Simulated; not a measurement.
Start from this file.

```cif
data_structure
_symmetry_space_group_name_H-M 'P 1'
_symmetry_Int_Tables_number 1
_cell_length_a 5.2049
_cell_length_b 5.2049
_cell_length_c 5.2049
_cell_angle_alpha 90.000
_cell_angle_beta 90.000
_cell_angle_gamma 90.000
_cell_volume 141.01
loop_
_atom_site_label
_atom_site_type_symbol
_atom_site_fract_x
_atom_site_fract_y
_atom_site_fract_z
_atom_site_occupancy
Ge1 Ge 0.50000 0.00000 0.50000 1
Ge2 Ge 0.25000 0.25000 0.25000 1
Ge3 Ge 0.50000 0.50000 0.00000 1
Ge4 Ge 0.25000 0.75000 0.75000 1
Ge5 Ge 0.00000 0.00000 0.00000 1
Ge6 Ge 0.75000 0.25000 0.75000 1
Ge7 Ge 0.00000 0.50000 0.50000 1
Ge8 Ge 0.75000 0.75000 0.25000 1
```

Question: Say what kind of structure these coordinates give.

Answer: The element is germanium. Its lattice is face-centred cubic, its space group Fd-3m (No. 227). The structure is of the kind named diamond. The cell holds eight atoms. The Ge atoms are each bonded to four Ge in a tetrahedral arrangement at 2.25 Å. The bonds build a three-dimensional framework.

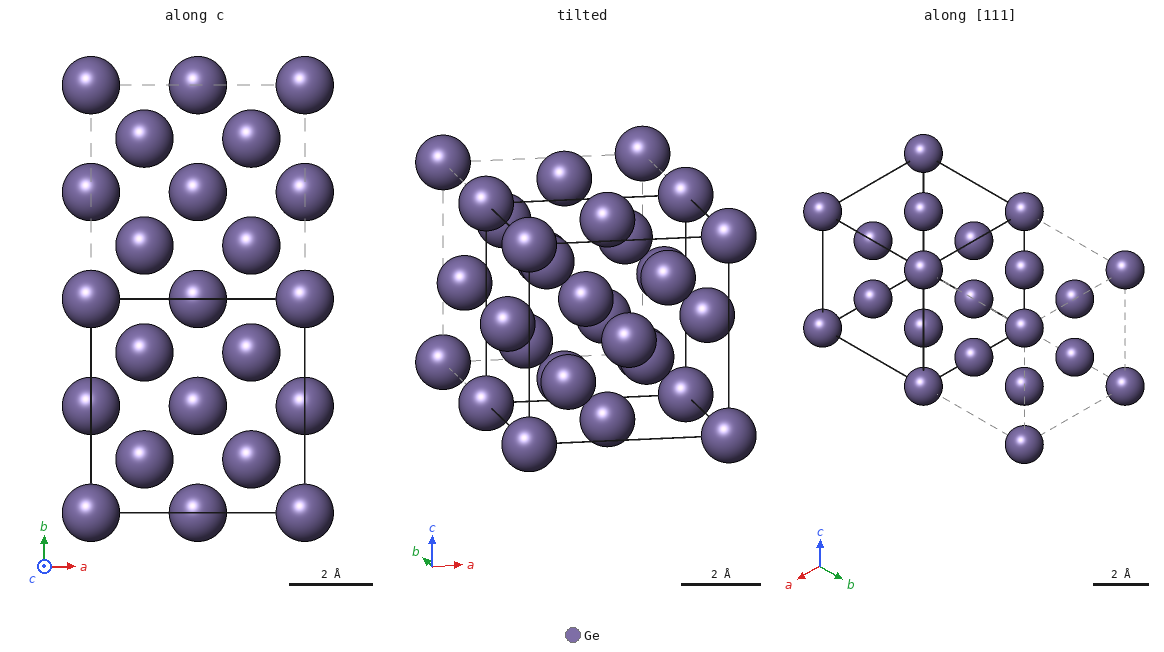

A spheres-only rendering, viewed along the c axis, slightly off an axis and along [111]. A block of 1×2×1 cells is shown, with one conventional unit cell in solid outline.

Its origin is a measured structure from the Crystallography Open Database. The cell was then strained or its atoms displaced on purpose. It went into a calculation with the program.

At this level of theory the run's own cell isn't at rest (compressed, at 37 GPa), so its distances can differ from those at equilibrium, the more so the softer the solid.

The PBE single point behind this (2 atoms in its input) took 3.5 s (wall time) on one thread of Arm Neoverse V1, with a peak memory of 0.31 GiB. Command: `dft run input.yaml --threads 1 --pin off --max-ram 2560MiB --backend cpu --events-out ev --progress --plain --runs-dir out`. The host was shared, and the program was a development build.
